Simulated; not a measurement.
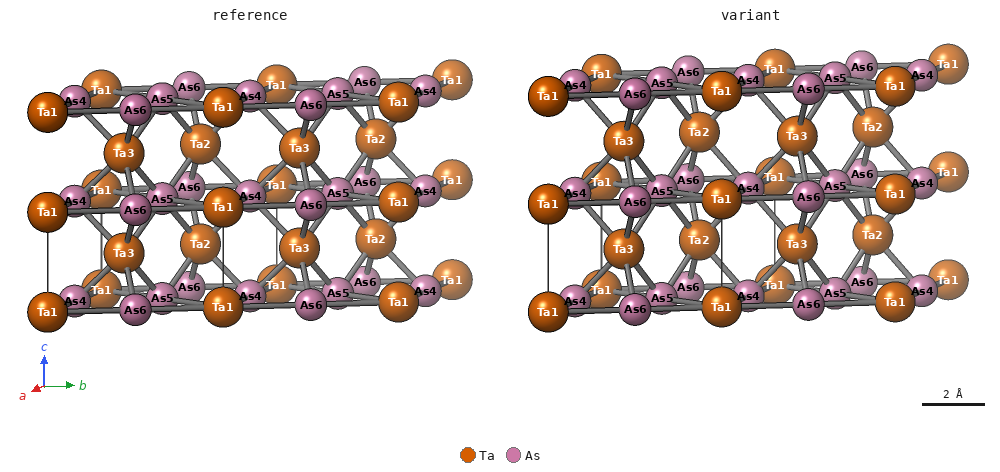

Left: a symmetric starting cell of TaAs (made from another compound by putting As in place of N). Right: the same structure after one change, at the same scale. Style: ball-and-stick. Shown: the cell of the calculation, repeated 1 × 2 × 2 with one cell outlined, slightly off an axis.

These are results of an electronic-structure code, DFT PBEsol, scalar-relativistic, plane waves, PAW, not measurements. Set-up: plane-wave cutoff 420 eV; k-point mesh 9 × 9 × 10; occupations gaussian; smearing width 0.1 eV; no spin polarisation.

Q: What was changed?

A: The cell is strained by +7.9 % along c and −1.1 % across it (volume +5.5 %), the atoms keeping their fractional coordinates. No relaxation follows. The starting cell wasn't computed here and needn't be at equilibrium, so the pressure needn't be due to the change alone.

Q: And its effect?

A: The pressure is 26.6 GPa (not all of it need come from the change, since the unchanged cell can be under pressure at this level too). The principal stresses (compression positive) are 36.0 GPa along c and 21.9 GPa across it. All forces vanish by symmetry. Near-neighbour distances before and after: As–Ta 2.336 → 2.414 Å, As–Ta 2.902 → 2.870 Å. The space group stays P6/mmm (No. 191).

Time and hardware: the PBEsol single point behind this (6 atoms in its input) took 44 s of wall time on one thread (processor not recorded). The program was a development build.
